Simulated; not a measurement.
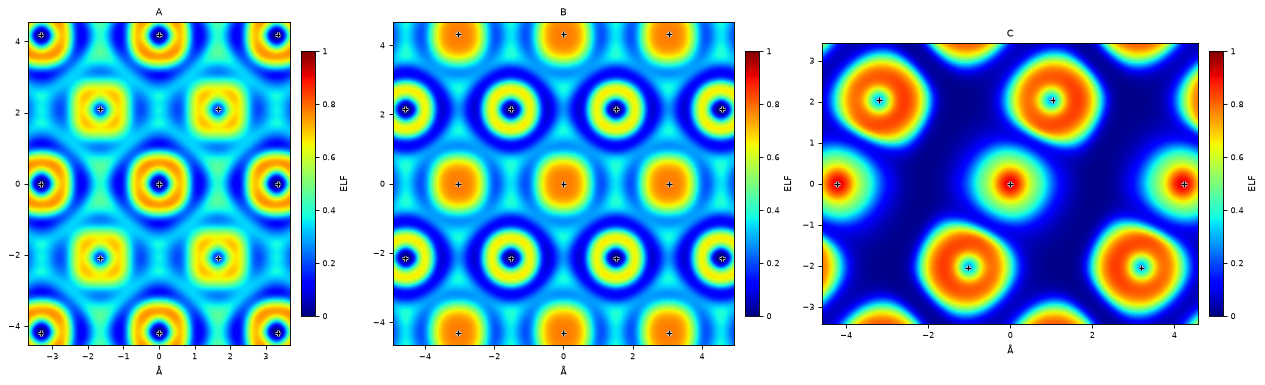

The electron localisation function of 3 systems, each on a plane through atoms (crosses mark nuclei in the plane).

Method: Kohn-Sham DFT of a periodic cell, r2SCAN, built-in PAW.

System 1: TaRu, the (010) plane of the conventional cell. Space group Cmmm; a cell that goes back to a database of computed crystals (as listed there, or changed since), not necessarily the ambient phase; computed pressure about −10 GPa in this cell.

System 2: TiRh, the (101) plane of the conventional cell. Space group Pm-3m; a cell that goes back to a database of computed crystals (as listed there, or changed since), not necessarily the ambient phase; computed pressure about 9 GPa in this cell.

```yaml
crystal:
  lattice:
    - [3.05161, 0.00000, 0.00000]
    - [0.00000, 3.05161, 0.00000]
    - [0.00000, 0.00000, 3.05161]
  atoms:
    - { symbol: Rh, position: [0.00000, 0.00000, 0.00000] }
    - { symbol: Ti, position: [0.50000, 0.50000, 0.50000] }
```

System 3: CdO₂, the (110) plane of the conventional cell. Space group P-3m1; a cell that goes back to a database of computed crystals (as listed there, or changed since), not necessarily the ambient phase; not relaxed (largest force 0.5 eV/Å); computed pressure about −13 GPa in this cell.

**Which map belongs to which system?**

Panel A is system 1, TaRu: the plane holds Ta and Ru. Ta–Ru (2.68 Å): the ELF is about 0.30 at the midpoint. Panel B is system 2, TiRh: the plane holds Rh and Ti. Ti–Rh (2.64 Å): the ELF is about 0.25 at the midpoint: no shared electron pair shows on this line. Panel C is system 3, CdO₂: the plane holds Cd and O. Cd–O (2.29 Å): the ELF peaks at about 0.80 in the valence shell of O, 0.6 Å from its nucleus, and drops to about 0.10 between the two atoms: no shared electron pair shows on this line.

Run times: 3 timed runs behind this (r2SCAN single point; inputs of 2 to 3 atoms) took 2 to 7.7 s of wall time each, on 1 to 2 threads of Arm Neoverse V1 or Intel Xeon at 2.3 GHz. Launch command of the longest: `dft run input.yaml --threads 1 --pin off --max-ram 3584MiB --backend cpu --events-out ev --progress --plain --runs-dir out`. The hosts were shared, so the times are rough. The program was a development build.
